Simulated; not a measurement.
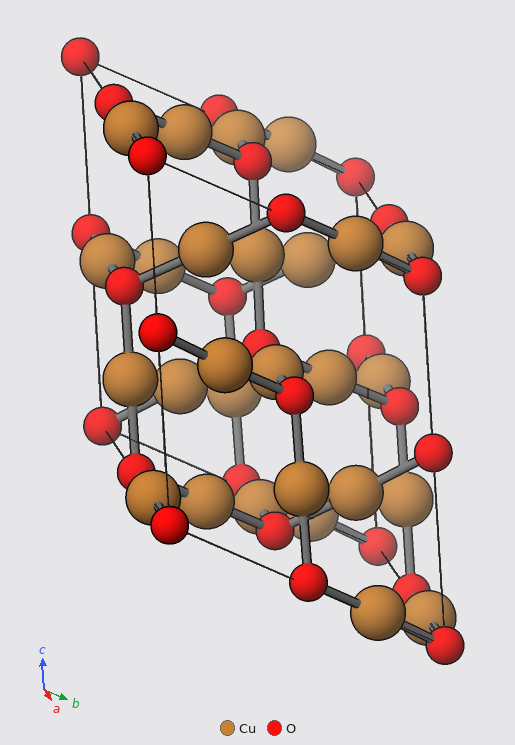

We look at a ball-and-stick model of the crystal slightly off an axis. The lines enclose the simulation cell; boundary atoms appear with their images.

The composition is Cu$_{15}$O$_{8}$.

> Which atoms are bonded to Cu?

Each Cu has two O in a linear arrangement.

> How far does the bonding extend?

The bonds build a three-dimensional framework.

Origin of the cell: a structure listed in the Materials Project, repeated into a supercell with a point defect put in. The atoms were relaxed in a fixed cell with the program, DFT PBE, scalar-relativistic, plane waves, PAW.

Time and hardware: the PBE relaxation behind this (23 atoms in its input) took 4.4 min of wall time on 4 threads of Intel Xeon at 2.7 GHz, with a peak memory of 2.3 GiB. The host was shared, and the program was a development build.
